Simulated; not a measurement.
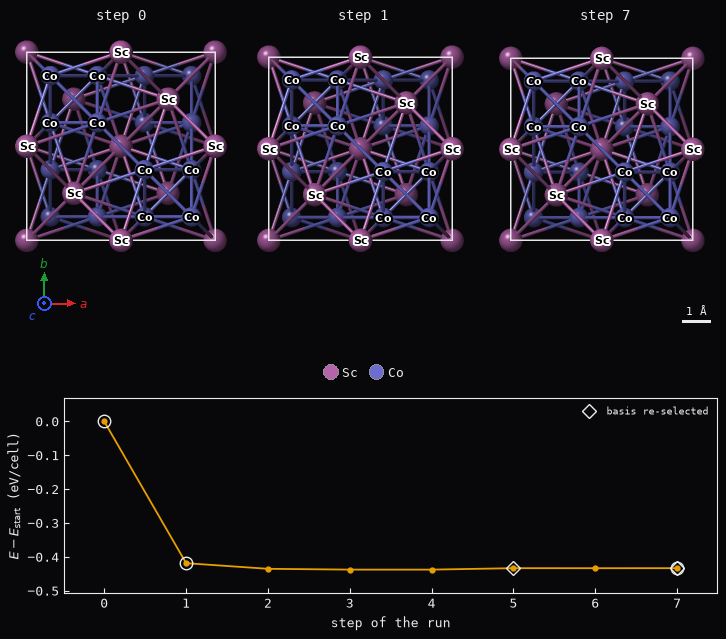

Frames of a relaxation of solid ScCo2 (set up in Fd-3m), marked on the history of the run. The picture is a ball-and-stick view of the conventional cell (4 times the calculation's cell), seen along the c axis. Lengths and directions refer to the drawn axes.

Case: relaxed again under DFT LDA, scalar-relativistic, plane waves, PAW.

These are results of DFT LDA, scalar-relativistic, plane waves, PAW, not measurements. Set-up: plane-wave cutoff 420 eV; k-point mesh 10 × 10 × 10; occupations gaussian; smearing width 0.1 eV; collinear spin; cell and atoms relaxed; force threshold 0.005 eV/Å; at most 50 steps.

**Describe the path.**

Over 5 accepted moves (7 points after the start) the energy falls by 0.433 eV per cell of the calculation. All forces vanish by symmetry, so only the cell relaxes. The pressure goes from −13.87 to 0.00 GPa. At 2 points the geometry stayed and the basis and grid were re-selected for the new cell (energy shift of 4.3 meV per cell of the calculation at most each time). No atom moves by more than 0.005 Å relative to the cell. The volume changes by −9.6 %, with a = b = c 6.895 → 6.667 Å (−3.3 %). Some distances before and after: Sc–Sc 2.985 → 2.887 Å, Co–Sc 2.858 → 2.764 Å, Co–Co 2.438 → 2.357 Å. The space group stays Fd-3m (No. 227). The program noted that the starting moments weren't kept. The run took 5.8 min on 1 thread of Arm Neoverse V1 (shared host), peak memory 0.62 GiB. Energy changes below include the shifts from bases selected anew. From step 0 to 1: volume −7.7 %, energy −0.418 eV per cell of the calculation. From step 1 to 7: volume −2.0 %, energy −14.7 meV per cell of the calculation.
